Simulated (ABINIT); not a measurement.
**Effective mass calculation of C (part 3 of 3)**

C (P6₃/mmc, 4 atoms in the cell); Kohn-Sham DFT of a periodic cell, PBE, PseudoDojo NC SR PBE v0.5 standard, no spin polarisation (ABINIT 10.8.3); cutoff 1006.82 eV, 8×8×5 k-mesh, fixed occupations. The structure derives from an entry of the Crystallography Open Database.

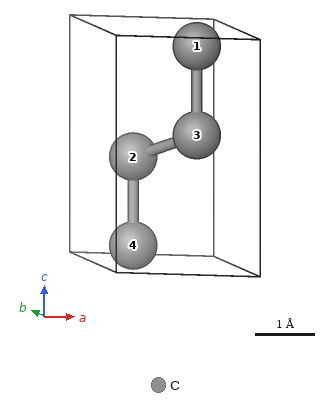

Figure 1. The input geometry (ball-and-stick view of the cell of the calculation, seen slightly off an axis; atoms are numbered from 1 in the order of the input). An atom can appear more than once, as a periodic image.

**The input**
```
ndtset 3

pp_dirpath "./"
pseudos "C.upf"

acell 2.5221 2.5221 4.1186 Angstrom
rprim
     1.0000000000     0.0000000000     0.0000000000
    -0.5000000000     0.8660254038     0.0000000000
     0.0000000000     0.0000000000     1.0000000000
ntypat 1
znucl 6
natom 4
typat 1 1 1 1
xred
            2/3            1/3   0.9375000000
            1/3            2/3   0.4375000000
            2/3            1/3   0.5625000000
            1/3            2/3   0.0625000000

ecut 37.0

ixc 11

occopt 1

nstep 80
diemac 6.0

iomode 3
prteig 0
prtebands 0

kptopt1 1
ngkpt1 8 8 5
nshiftk1 1
shiftk1 0.0 0.0 0.0
nband1 8
tolvrs1 1.0e-14
prtden1 1
prtwf1 0

kptopt2 0
nkpt2 2
kpt2
  0.0 0.0 0.0
  1/3 1/3 0.0
istwfk2 2*1
nband2 14
getden2 1
kptopt3 0
nkpt3 2
kpt3
  0.0 0.0 0.0
  1/3 1/3 0.0
istwfk3 2*1
nband3 14
getden3 1

iscf2 -2
nbdbuf2 2
tolwfr2 1.0e-20
nstep2 200

iscf3 -3
getwfk3 2
rfelfd3 2
rfdir3 1 1 1
nqpt3 1
qpt3 0.0 0.0 0.0
tolwfr3 1.0e-20
nbdbuf3 2
nstep3 200
efmas3 1
efmas_bands3 7 8 9 9
efmas_calc_dirs3 1
efmas_n_dirs3 5
efmas_dirs3
  1 0 0
  0 1 0
  0 0 1
  1 1 0
  1 1 1
efmas_ntheta3 100
prtwf3 0
prtden3 0
prtpot3 0
```

Launch command:
```bash
abinit run.abi > log 2>&1
```

**Results in brief**

```json
{"quantity": "outcome", "value": "converged"}
{"quantity": "space group (tolerance 0.01 Å)", "value": "P6₃/mmc (194)"}
{"quantity": "electrons treated", "value": "16"}
{"quantity": "free energy", "value": "−654.9866 eV"}
{"quantity": "Fermi energy", "value": "10.586 eV"}
{"quantity": "pressure", "value": "2.56 GPa"}
{"quantity": "largest force (length of the vector)", "value": "0.042 eV/Å"}
{"quantity": "hardware", "value": "1 thread of Arm Neoverse V2, 24 GiB of memory available, shared host"}
```
